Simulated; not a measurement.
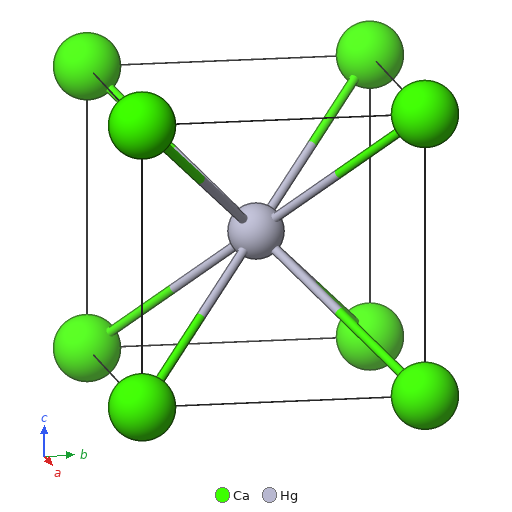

System: CaHg, space group Pm-3m (No. 221). The picture shows the conventional cell.

Starting cell:
```yaml
crystal:
  lattice:
    - [3.71850, 0.00000, 0.00000]
    - [0.00000, 3.71850, 0.00000]
    - [0.00000, 0.00000, 3.71850]
  atoms:
    - { symbol: Ca, position: [0.00000, 0.00000, 0.00000] }
    - { symbol: Hg, position: [0.50000, 0.50000, 0.50000] }
```

How it was computed, with an electronic-structure code: volume, enthalpy and cell of a crystal along a series of hydrostatic pressures at zero temperature, keeping its symmetry; changes are against the given cell; the k mesh follows the cell and the gap; plane waves with PAW datasets, Γ-centred k mesh; energies extrapolated to zero smearing. Level: PBEsol, no spin polarisation.

- wave cutoff: 420 eV
- occupations: Gaussian
- k mesh at zero pressure: 12×12×12
- smearing width at zero pressure: 0.1 eV

The change of b equals the change of a; the change of c equals the change of a.

Predict the volume change, change of a and enthalpy change against applied pressure. The applied pressure takes the values −2, 0, 2, 5, 10, 20, 40 GPa.

The volume change falls from 5.56 % at applied pressure −2 GPa to −31.79 % at 40 GPa. The change of a falls from 1.82 % at applied pressure −2 GPa to −11.97 % at 40 GPa. The enthalpy change rises from −0.33 eV/atom at applied pressure −2 GPa to 5.09 eV/atom at 40 GPa. The solid is metallic at every point.

```
applied pressure (GPa)  volume change (%)  change of a (%)  enthalpy change (eV/atom)
                    -2               5.56             1.82                      -0.33
                     0               0.00             0.00                       0.00
                     2              -4.18            -1.41                       0.31
                     5              -9.03            -3.10                       0.76
                    10             -14.90            -5.24                       1.47
                    20             -22.61            -8.19                       2.77
                    40             -31.79           -11.97                       5.09
```

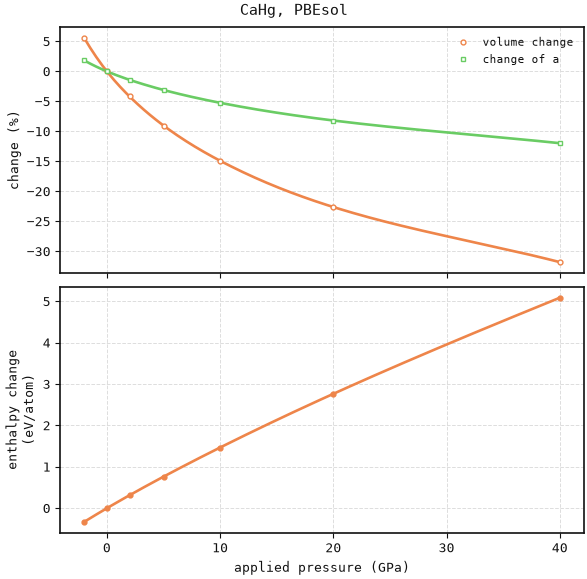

Run times: 7 timed runs behind this (inputs of 2 atoms) took 11 to 16 s of wall time each (median 14 s), on one thread (processor not recorded). Of these: PBEsol cell relaxation, 15 s. The program was a development build.
